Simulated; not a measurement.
```
Cr O
1.0
     4.42100   -4.42100    0.00000
     4.42100    4.42100    0.00000
     0.00000    0.00000    2.91700
Cr O
4 8
Direct
  0.50000 0.00000 0.50000
  0.00000 0.50000 0.50000
  0.00000 0.00000 0.00000
  0.50000 0.50000 0.00000
  0.80100 0.00000 0.50000
  0.30100 0.50000 0.50000
  0.50000 0.19900 0.00000
  0.00000 0.69900 0.00000
  0.19900 0.00000 0.50000
  0.69900 0.50000 0.50000
  0.00000 0.30100 0.00000
  0.50000 0.80100 0.00000
```

Space group P4₂/mnm (the run itself found Cmmm); not relaxed (largest force 0.5 eV/Å); computed pressure about −7 GPa in this cell; the SCF solution may not be the lowest one; the program warned that another magnetic order may lie lower; spin-polarised.

Method: Kohn-Sham DFT of a periodic cell, PBEsol, built-in PAW.

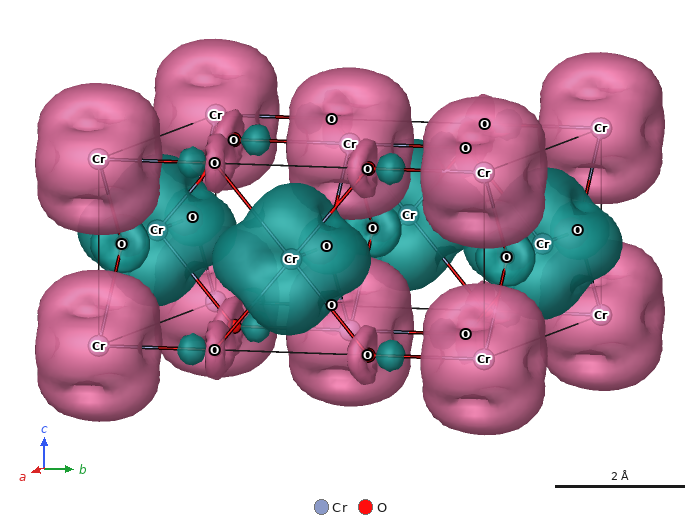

CrO$_{2}$. Isosurfaces of the spin density at +0.04 (teal) and −0.04 e/Å³ (pink), seen slightly off an axis. Sticks mark near contacts.

The density is the valence pseudo-density of a PAW calculation; it isn't the true density close to the nuclei.

> Where is the spin, and how is it ordered?

The largest spin moments sit on Cr: +1.5 μB (×2) and −1.5 μB (×2) in one cell of 12 atoms: antiferromagnetic in this solution, which needn't be the ground state, with nearest magnetic neighbours parallel and the sign changing further off. The cell of the calculation (6 atoms) carries 0.0 μB of net spin moment.

Cost: a run of the PBEsol single point behind this (6 atoms in its input) took 21 s of wall time on one thread of Intel Xeon at 2.3 GHz, with a peak memory of 0.55 GiB. The command was `dft run input.yaml --threads 1 --pin off --max-ram 3584MiB --backend cpu --events-out ev --progress --plain --runs-dir out`. The host was shared with other jobs. The program was a development build.
